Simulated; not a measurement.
# BaAlGe: 5 runs along one coordinate

System: BaAlGe (P-6m2, 3 atoms in the cell).
Method: Kohn-Sham DFT of a periodic cell, PBE, built-in PAW, no spin polarisation.

The 5 runs differ only in the geometry, by an even scaling of the cell at fixed fractional positions. The structure derives from a Materials Project entry.

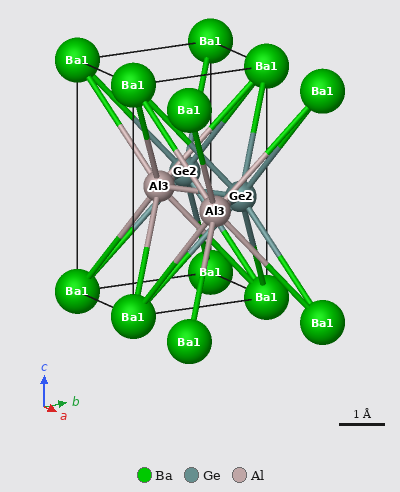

Figure 1. The structure of run 3 (ball-and-stick view of the cell of the calculation, repeated 2 × 1 × 1, seen slightly off an axis; atoms are numbered from 1 in the order of the input).

## Input of run 3
```yaml
crystal:
  lattice:
    - [4.3526167746, 0.0, 0.0]
    - [-2.1763083873, 3.7694766997, 0.0]
    - [0.0, 0.0, 5.2277673]
  atoms:
    - { symbol: Ba, position: [0.0, 0.0, 0.0] }
    - { symbol: Ge, position: [0.3333333333, 0.6666666667, 0.5] }
    - { symbol: Al, position: [0.6666666667, 0.3333333333, 0.5] }
hamiltonian:
  xc: pbe
  pseudopotentials: { kind: paw }
kpoints:
  mp_grid: { grid: [7, 7, 5] }
scf:
  occupations: { method: fermi_dirac, width: 0.05 }
output:
  forces: true
  stress: true
  eigenvalues: true
```

Command:
```bash
dft run input.yaml --threads 2 --pin off --max-ram 5120MiB --backend cpu --events-out ev --progress --plain --runs-dir out
```

Lattice vectors (Å) and fractional positions of run 3:
```
   4.352617    0.000000    0.000000
  -2.176308    3.769477    0.000000
   0.000000    0.000000    5.227767
Ba  0.000000  0.000000  0.000000
Ge  0.333333  0.666667  0.500000
Al  0.666667  0.333333  0.500000
```

Run 4 differs from it as follows:
```diff
-    - [4.3526167746, 0.0, 0.0]
-    - [-2.1763083873, 3.7694766997, 0.0]
-    - [0.0, 0.0, 5.2277673]
+    - [4.3814428913, 0.0, 0.0]
+    - [-2.1907214457, 3.7944408491, 0.0]
+    - [0.0, 0.0, 5.2623892845]
```

## Results, with one run withheld

```tsv
run	volume per atom (Å³)	free energy per atom, from the lowest run given (meV)	pressure (GPa)
1	26.875	20.06	3.61
2	27.447	9.40	2.39
3	28.591	0.00	0.33
4	29.163	?	?
5	29.734	3.42	−1.22
```

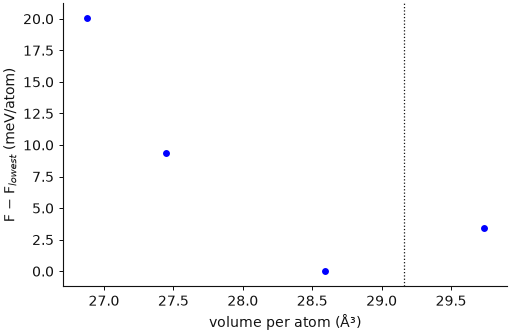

Figure 2. Free energy per atom of the runs given; the dotted line marks run 4.

Estimate the energy of run 4 from the others.

A quadratic polynomial in V^(−2/3) (the Birch–Murnaghan form), fitted to the 4 runs given, misses them by at most 0.08 meV per atom. With x = V^(−2/3) − 0.10812 Å⁻², it reads F = 2.0814 + 2750 x + 7.8787e+05 x² (meV per atom). At run 4 it gives 0.22 meV per atom, and the run itself gives 0.35. The slope of the fit gives a pressure −dF/dV of −0.50 GPa there, and the run prints −0.50 GPa. The fit has its minimum at 28.823 Å³ per atom, where V d²F/dV² gives 44.1 GPa. Cell shape and fractional positions are held, so this is the stiffness under even scaling; the relaxed bulk modulus wasn't computed.

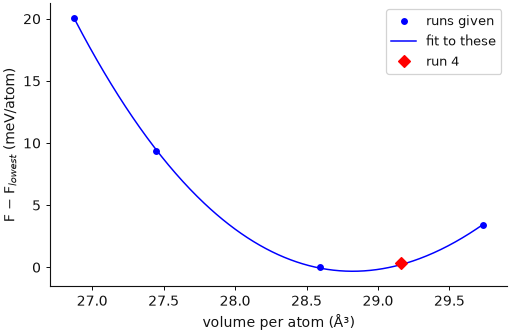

Figure 3. The fit and the withheld run.

## Output, shortened to warnings, some set-up lines, iterations and results (run 4)
```
Basis set: ecut = 420 eV, 1727 PW (Γ), exchange–correlation on 60×60×72 points (8 copies of the dense FFT grid, shifted against one another)
Symmetry: 12 space group operations
k-points: 24 of 245 (time reversal used)
Initial density: superposition of atomic densities (neutral atoms: chi_scale 0, normalization atom), corrected by the library's trained network
[...]
SCF iter   1: F=—  HF=-10783.486846 eV  |F-HF|=—  |Δ(HF+E_count)|=         —  Δρ=3.38e-3  dr2=3.80e-2  ethr=1.77e-3  ⟨swp⟩=7.5  Hψ=2644  notcnv=0
SCF iter   2: F=—  HF=-10783.479892 eV  |F-HF|=—  |Δ(HF+E_count)|=   6.95e-3  Δρ=2.22e-3  dr2=1.83e-2  ethr=1.41e-4  ⟨swp⟩=1.5  Hψ=639  notcnv=0
SCF iter   3: F=—  HF=-10783.475136 eV  |F-HF|=—  |Δ(HF+E_count)|=   4.76e-3  Δρ=6.57e-4  dr2=7.35e-4  ethr=6.78e-5  ⟨swp⟩=2.2  Hψ=645  notcnv=0
SCF iter   4: F=—  HF=-10783.475238 eV  |F-HF|=—  |Δ(HF+E_count)|=   1.03e-4  Δρ=5.52e-4  dr2=3.51e-4  ethr=2.72e-6  ⟨swp⟩=2.0  Hψ=732  notcnv=0
SCF iter   5: F=—  HF=-10783.474931 eV  |F-HF|=—  |Δ(HF+E_count)|=   3.07e-4  Δρ=1.49e-4  dr2=6.55e-5  ethr=1.30e-6  ⟨swp⟩=2.0  Hψ=722  notcnv=0
SCF iter   6: F=—  HF=-10783.474879 eV  |F-HF|=—  |Δ(HF+E_count)|=   5.20e-5  Δρ=5.47e-5  dr2=3.21e-6  ethr=2.43e-7  ⟨swp⟩=2.0  Hψ=734  notcnv=0
SCF iter   7: F=—  HF=-10783.474878 eV  |F-HF|=—  |Δ(HF+E_count)|=   1.00e-6  Δρ=9.28e-6  dr2=1.45e-7  ethr=1.19e-8  ⟨swp⟩=2.0  Hψ=734  notcnv=0
SCF iter   8: F=-10783.474878 eV  HF=-10783.474878 eV  |F-HF|=3.86e-10  |Δ(HF+E_count)|=   5.74e-8  Δρ=2.55e-6  dr2=1.10e-8  ethr=3.70e-10  ⟨swp⟩=5.2  Hψ=2034  notcnv=0
SCF 1 converged in 8 iterations: F = -10783.474878 eV  dr2 = 1.10e-8
SCF converged after 8 iterations
Free energy (F): -10783.474878 eV
Harris-Foulkes:  -10783.474878 eV  (|F-HF|=3.86e-10)
Internal energy: -10783.461989 eV  (E = F + TS)
E sigma→0 (E₀):  -10783.468434 eV
Entropy (-TS):   -0.012889 eV (-4.296 meV/atom)
Fermi energy:    7.878282 eV
--- Per-component energies (eV) ---
  E_band       = -198.691674
  E_kinetic    = 301.263048
  E_local      = -3059.703088  (includes V_loc(G=0)·N_el)
  E_nonlocal   = 485.537453
  E_hartree    = 1327.475443
  E_xc         = -282.678333
  E_vxc        = -228.328272  (∫ρ·V_xc dr)
  E_paw        = -7713.024201  (= ΣΔE_a)
  E_vpaw       = -352.408872  (= ΣTr[D̂ρ^β])
  E_aug_tail   = 0.000305  (compensation charges beyond the density's cutoff)
  E_ewald      = -1842.332616
  E_smearing   = -0.012889  (= −TS)
  E_closure    = 0.000000  (closes the sum)
  Σ components = -10783.474878   (vs F -10783.474878, Δ=0.00e0)
--- Forces (eV/Å), atoms counted from 1 ---
  atom   1  Ba    -0.00000000    -0.00000000     0.00000000
  atom   2  Ge     0.00000000    -0.00000000     0.00000000
  atom   3  Al    -0.00000000     0.00000000    -0.00000000
  max |Σ_I F_I| component: 6.48e-17 eV/Å
--- Stress (GPa, compression-positive) ---
       -0.233998       0.000000       0.000000
       -0.000000      -0.233998       0.000000
        0.000000       0.000000      -1.022799
  P = ⅓ Tr σ = -0.4969 GPa (-4.969 kbar)
```

Time and hardware: 5 timed runs behind this (PBE single point; inputs of 3 atoms) took 1.6 to 1.8 s of wall time each (median 1.7 s), on 2 threads of AMD EPYC 7B13 (Zen 3). The hosts were shared, and the program was a development build.
